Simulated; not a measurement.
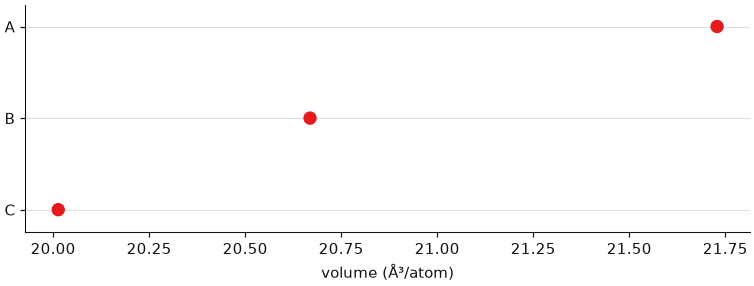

Plotted: volume by functional for BaAs₂Pd₂, space group I4/mmm (No. 139). The labels are replaced by letters. In alphabetical order the cases are: LDA; PBE; PBE+D3(BJ).

Cell as given: a = 6.234 Å, b = 6.234 Å, c = 6.234 Å, α = 137.38°, β = 137.38°, γ = 61.85°; 5 atoms.

Calculation: volume and cell lengths of one structure relaxed by several density functionals; plane waves with PAW datasets, Γ-centred k mesh. All runs: no spin polarisation.

- occupations: Gaussian
- smearing width: 0.1 eV

The space group named is that of the starting cell.

> Which letter stands for which functional?

A: PBE (21.7 Å³/atom); B: PBE+D3(BJ) (20.7 Å³/atom); C: LDA (20.0 Å³/atom).

Cost: 3 of the runs behind this (inputs of 5 atoms) took 1.9 to 2.7 min of wall time each, on 2 threads of Arm Neoverse V2. The hosts were shared, and the program was a development build.
